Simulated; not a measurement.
**Ge: density, localisation and related maps**

Input file:

```
crystal:
  lattice:
    - [-3.4374563581, 3.4374563581, 3.4374563581]
    - [3.4374563581, -3.4374563581, 3.4374563581]
    - [3.4374563581, 3.4374563581, -3.4374563581]
  atoms:
    - { symbol: Ge, position: [0.5, 0.0, 0.7958727303] }
    - { symbol: Ge, position: [0.7958727303, 0.5, 0.0] }
    - { symbol: Ge, position: [0.0, 0.7958727303, 0.5] }
    - { symbol: Ge, position: [0.7041272697, 0.7041272697, 0.7041272697] }
    - { symbol: Ge, position: [0.5, 0.0, 0.2041272697] }
    - { symbol: Ge, position: [0.2041272697, 0.5, 0.0] }
    - { symbol: Ge, position: [0.0, 0.2041272697, 0.5] }
    - { symbol: Ge, position: [0.2958727303, 0.2958727303, 0.2958727303] }
basis:
  ecutwfc: 420
kpoints:
  mp_grid: { grid: [8, 8, 8] }
hamiltonian:
  xc: lda
  pseudopotentials: { kind: paw, paw: { folder: soft_1 } }
scf:
  occupations: { method: gaussian, width: 0.15 }
output:
  forces: true
  stress: true
  eigenvalues: true
  write_density: true
  write_potential: true
  elf: true
  volumetric_format: npy
```

Command:

```sh
dft run input.yaml --threads 4 --pin off --max-ram 8192MiB --backend cpu --events-out ev --progress --plain --runs-dir out
```

Below, planes, directions and counts refer to the conventional cell (a = 6.87 Å, b = 6.87 Å, c = 6.87 Å, α = 90.00°, β = 90.00°, γ = 90.00°).

Space group Ia-3; a structure from a database of computed crystals, not necessarily the ambient phase; PAW files of the earlier set (soft_1).

Level of theory: DFT LDA, scalar-relativistic, plane waves, PAW.

The density is the valence pseudo-density of a PAW calculation; it isn't the true density close to the nuclei.

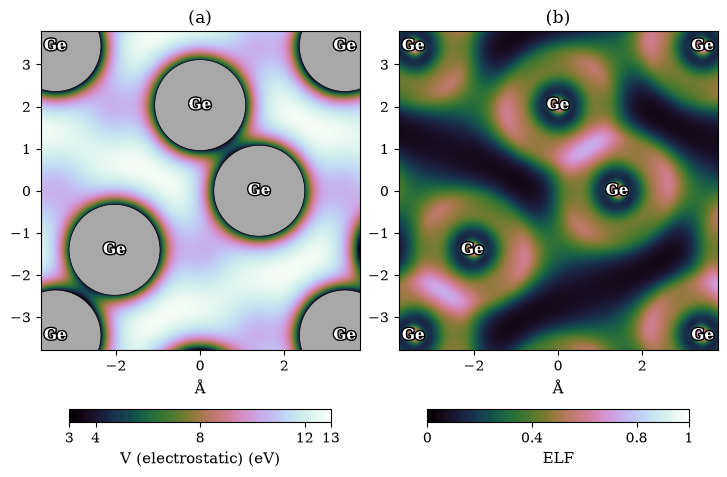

Figure 1. (a) electrostatic potential (local pseudopotential plus Hartree) felt by an electron; (b) ELF on the (010) plane of the conventional cell. Grey discs cover the atomic cores in the potential map.

Q: What do the fields say about this system?

A:
- The plane passes through Ge nuclei.
- Ge–Ge (2.47 Å): the ELF peaks at about 0.75 between the atoms.
- The features right at Ge lie inside the PAW spheres, where the map follows smoothed inner orbitals and isn't to be read closely.
- Outside the cores the potential energy rises away from the atoms and is highest about 2.0 Å from the nearest atoms; its zero is arbitrary.

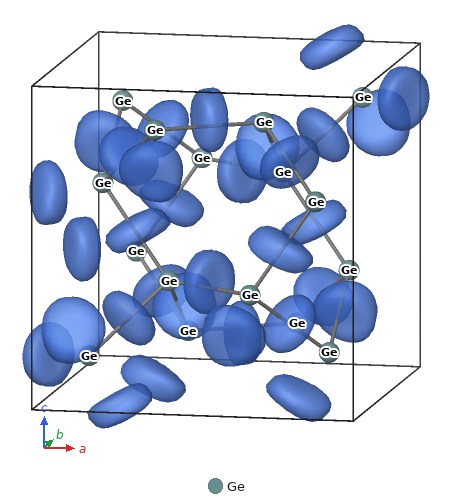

Figure 2. Isosurface of the ELF at 0.6 (blue), seen slightly off an axis. Core shells and regions of very low density are left out. Sticks mark near contacts.

Q: Identify the bonds, lone pairs and shells in this picture.

A: The ELF exceeds this value in 32 regions between bonded Ge–Ge atoms, counted in one cell of 16 atoms. Any copies at cell faces, edges or corners count once. Along the contacts the grid gives the following. Ge–Ge (2.43 Å): the ELF peaks at about 0.75 between the atoms.

Q: Does the calculation make it a metal, or give it a gap?

A: It has no gap at the Fermi level in this calculation.

Timing: the LDA single point behind this (8 atoms in its input) took 10 s of wall time on 4 threads of Arm Neoverse V1, with a peak memory of 0.69 GiB. The host was shared, so the time is rough. The program was a development build.
